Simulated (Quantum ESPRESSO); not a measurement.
# Energy of CeAg₂Ge₂ along an even scaling of the cell

System: CeAg₂Ge₂ (5 atoms in the cell).
Method: Kohn-Sham DFT of a periodic cell, PBE, SSSP 1.3 efficiency PBE, spin-polarised (Quantum ESPRESSO 7.5).

The 7 runs differ only in the geometry, by an even scaling of the cell at fixed fractional positions. The structure derives from an entry of the Crystallography Open Database.

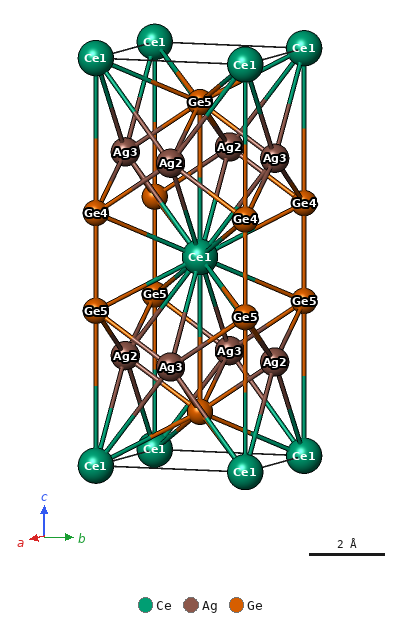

Figure 1. The structure of run 4 (ball-and-stick view of the cell 2 times as large as that of the calculation, set on its symmetry axes, seen slightly off an axis; atoms are numbered from 1 in the order of the input).

### Input of run 4
```
&CONTROL
  calculation = 'scf'
  prefix = 'pwscf'
  outdir = './tmp'
  pseudo_dir = './pseudo'
  tprnfor = .true.
  tstress = .true.
  disk_io = 'nowf'
/
&SYSTEM
  ibrav = 0
  nat = 5
  ntyp = 3
  ecutwfc = 60
  ecutrho = 440
  nbnd = 54
  occupations = 'smearing'
  smearing = 'fd'
  degauss = 0.00367493
  nspin = 2
  starting_magnetization(1) = 0.0833
  starting_magnetization(2) = 0
  starting_magnetization(3) = 0
/
&ELECTRONS
  conv_thr = 1d-09
  electron_maxstep = 120
  mixing_beta = 0.3
/
ATOMIC_SPECIES
Ce   140.1160 Ce.paw.z_12.atompaw.wentzcovitch.v1.2.upf
Ag   107.8682 Ag_ONCV_PBE-1.0.oncvpsp.upf
Ge    72.6300 ge_pbe_v1.4.uspp.F.UPF
CELL_PARAMETERS angstrom
  -2.1500000000    2.1500000000    5.4900000000
   2.1500000000   -2.1500000000    5.4900000000
   2.1500000000    2.1500000000   -5.4900000000
ATOMIC_POSITIONS crystal
Ce     0.0000000000    0.0000000000    0.0000000000
Ag     0.2500000000    0.7500000000    0.5000000000
Ag     0.7500000000    0.2500000000    0.5000000000
Ge     0.6200000000    0.6200000000    0.0000000000
Ge     0.3800000000    0.3800000000    0.0000000000
K_POINTS automatic
4 4 4 0 0 0
```

Command:
```bash
OMP_NUM_THREADS=1 mpirun -n 2 pw.x -nk 2 -in pw.in > pw.out
```

Run 5 differs from it as follows:
```diff
-  -2.1500000000    2.1500000000    5.4900000000
-   2.1500000000   -2.1500000000    5.4900000000
-   2.1500000000    2.1500000000   -5.4900000000
+  -2.1642388256    2.1642388256    5.5263586755
+   2.1642388256   -2.1642388256    5.5263586755
+   2.1642388256    2.1642388256   -5.5263586755
```

### Results, with one run withheld

```tsv
run	volume per atom (Å³)	free energy per atom, from the lowest run given (meV)	pressure (GPa)
1	19.084	49.63	9.38
2	19.490	29.06	6.87
3	19.896	14.47	4.67
4	20.302	5.15	2.71
5	20.708	?	?
6	21.114	0.00	−0.57
7	21.520	3.18	−1.94
```

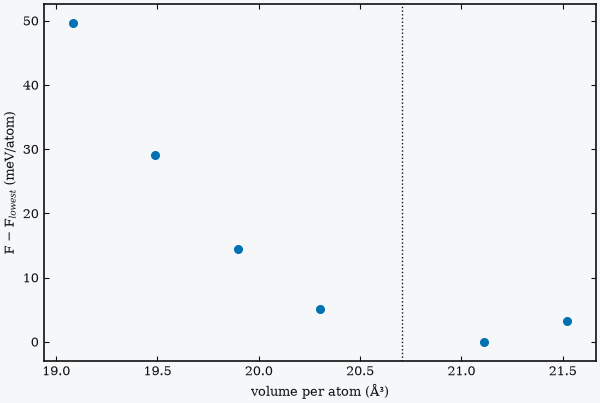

Figure 2. Free energy per atom of the runs given; the dotted line marks run 5.

What should run 5 give?

A cubic polynomial in V^(−2/3) (the Birch–Murnaghan form), fitted to the 6 runs given, misses them by at most 0.01 meV per atom. With x = V^(−2/3) − 0.13480 Å⁻², it reads F = 6.9209 + 4439.2 x + 6.961e+05 x² + 3.1603e+06 x³ (meV per atom). At run 5 it gives 0.50 meV per atom, and the run itself gives 0.51. The slope of the fit gives a pressure −dF/dV of 0.98 GPa there, and the run prints 0.97 GPa. The fit has its minimum at 20.961 Å³ per atom, where V d²F/dV² gives 78.2 GPa. Cell shape and fractional positions are held, so this is the stiffness under even scaling; the relaxed bulk modulus wasn't computed.

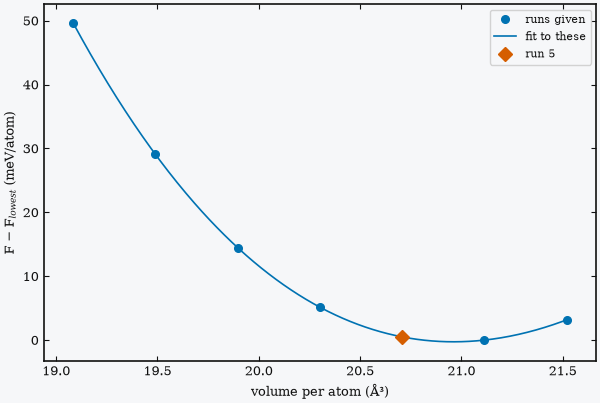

Figure 3. The fit and the withheld run.

### Some lines of the output (run 5)
```
[...]
     total energy              =   -1484.13324117 Ry
     total energy              =   -1484.13324551 Ry
     total energy              =   -1484.13324592 Ry
     total energy              =   -1484.13324607 Ry
     total energy              =   -1484.13324606 Ry
     total energy              =   -1484.13324645 Ry
     total energy              =   -1484.13324642 Ry
     total energy              =   -1484.13324681 Ry
     total energy              =   -1484.13324689 Ry
     the Fermi energy is    14.0826 ev
!    total energy              =   -1484.13324692 Ry
     The total energy is F=E-TS. E is the sum of the following terms:
     Computing stress (Cartesian axis) and pressure
          total   stress  (Ry/bohr**3)                   (kbar)     P=        9.72
```

Notes on the run: negative rho. Points of doubt noted for this run: coarse mesh. The k-point mesh may be coarse for a cell of this size, so the results may not be converged.

Run times: 7 timed runs behind this (PBE single point; inputs of 5 atoms) took 4.4 to 6.2 min of wall time each (median 5.5 min), on 2 MPI ranks of Arm Neoverse V1. The hosts were shared with other jobs, which can slow a run.
